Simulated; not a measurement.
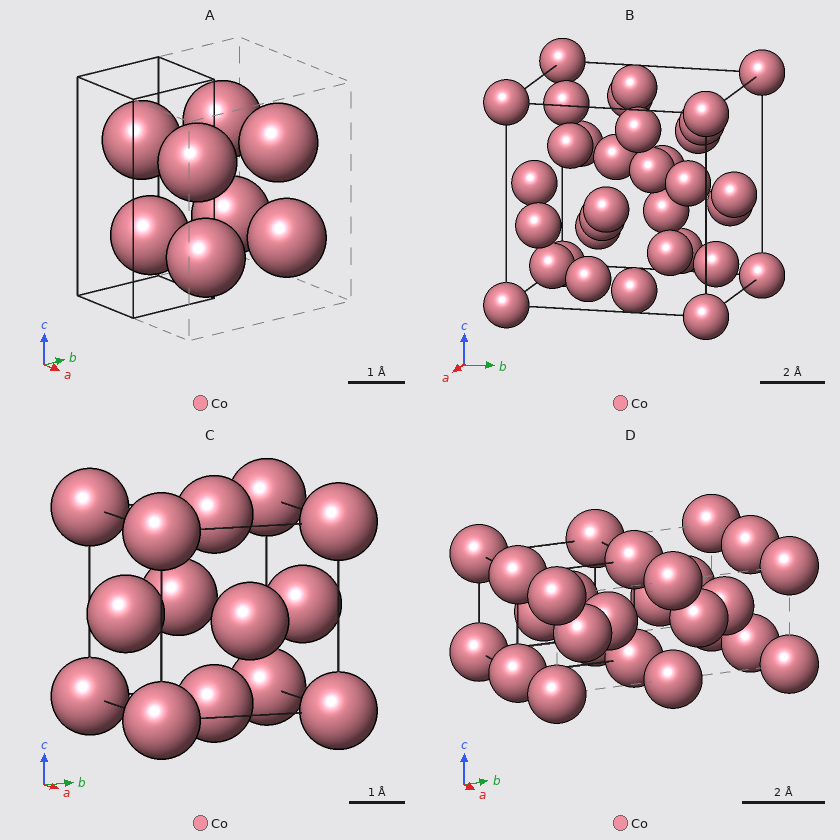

Four structures of Co, each relaxed to rest (conventional cells in solid outline, small ones repeated, each panel with its own scale). Method: DFT PBE, scalar-relativistic, plane waves, PAW, with collinear spins.

Question: What are the structures shown?

Answer: A: hexagonal close-packed (Mg type), P6_3/mmc; B: 24 atoms a cell on a face-centred cubic lattice, Fd-3m; C: face-centred cubic (Cu type), Fm-3m; D: ω phase (AlB₂-like), P6/mmm.

Question: Rank them by energy, lowest first.

Answer: A, then C (+17 meV/atom), D (+83 meV/atom) and B (+199 meV/atom), energies at zero smearing.

Question: Collect the results in a table.

Answer:
| panel | structure | E − E(lowest) (meV/atom) | volume (Å³/atom) | gap (eV) |
| --- | --- | --- | --- | --- |
| A | P6_3/mmc | 0 | 10.8 | metal |
| C | Fm-3m | 17 | 10.9 | metal |
| D | P6/mmm | 83 | 11.0 | metal |
| B | Fd-3m | 199 | 11.5 | metal |

Question: The same structures were relaxed again with PBEsol. Does the order change?

Answer: No, every level gives the same order.

| panel | PBE (meV/atom) | PBEsol (meV/atom) |
| --- | --- | --- |
| A | 0 | 0 |
| C | 17 | 21 |
| D | 83 | 95 |
| B | 199 | 230 |

Some of these may be structure types tried for this composition rather than known phases, and the most stable form need not be among them. Gaps are taken on the k-mesh, the band path or extra points of each run.

Wall-clock times: PBE single point (2 runs), 3.6 to 3.8 s each on 2 to 4 threads; PBEsol cell relaxation (4 runs), 15 s to 3.4 min each on one thread; PBE cell relaxation (2 runs, 3 to 6 atoms), 2.6 to 3.4 min each on 1 to 2 threads. They ran on various Arm Neoverse and Intel Xeon processors (where recorded). Each time covers all that its run computed. Some hosts were shared, so the times are rough. The program was a development build.
